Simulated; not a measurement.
The coordinates of a crystal:

```yaml
crystal:
  lattice:
    - [3.18372, 0.00000, 0.00000]
    - [-1.59186, 2.75718, 0.00000]
    - [0.00000, 0.00000, 34.47924]
  atoms:
    - { symbol: Mo, position: [0.66667, 0.33333, 0.40582] }
    - { symbol: Mo, position: [0.66667, 0.33333, 0.78252] }
    - { symbol: Mo, position: [0.33333, 0.66667, 0.21748] }
    - { symbol: Mo, position: [0.33333, 0.66667, 0.59418] }
    - { symbol: S, position: [0.33333, 0.66667, 0.45086] }
    - { symbol: S, position: [0.33333, 0.66667, 0.82754] }
    - { symbol: S, position: [0.66667, 0.33333, 0.26252] }
    - { symbol: S, position: [0.66667, 0.33333, 0.63921] }
    - { symbol: S, position: [0.33333, 0.66667, 0.36079] }
    - { symbol: S, position: [0.33333, 0.66667, 0.73748] }
    - { symbol: S, position: [0.66667, 0.33333, 0.17246] }
    - { symbol: S, position: [0.66667, 0.33333, 0.54914] }
```

Question: What would you see if this were drawn?

Answer: Composition: MoS2. The cell has 12 atoms, namely 4 Mo, 8 S. The polyhedra are MoS6 trigonal prisms; they share edges. Each Mo has six S in a trigonal prismatic arrangement at 2.41 Å. Each S is bonded to three Mo in a trigonal pyramidal arrangement at 2.41 Å. Not all metal-metal contacts are counted. The bonds build MoS2 layers parallel to (001).

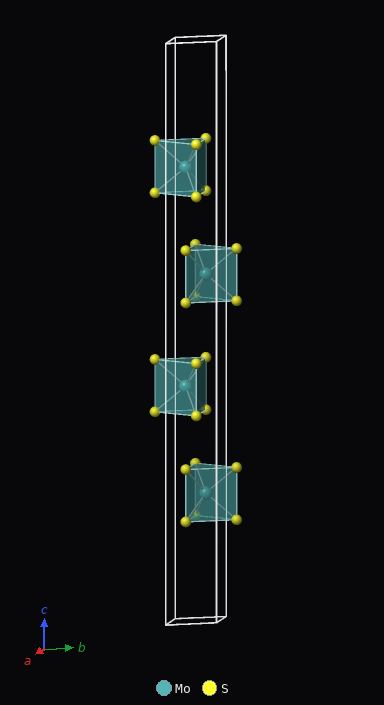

Drawn in the polyhedral manner and seen slightly off an axis. The simulation cell is outlined; an atom on or near a face, edge or corner is repeated at each equivalent position. A few atoms beyond the faces are included.

The initial geometry was a structure listed in the Materials Project. The atoms were relaxed in a fixed cell with DFT r2SCAN, scalar-relativistic, plane waves, PAW.

The r2SCAN relaxation behind this (12 atoms in its input) needed 74 s on 2 threads of Intel Xeon 6975P-C (Granite Rapids), with a peak memory of 1.4 GiB. The command was `dft run input.yaml --threads 2 --pin off --max-ram 5120MiB --backend cpu --events-out ev --progress --plain --runs-dir out`. The host was shared with other jobs. The program was a development build.
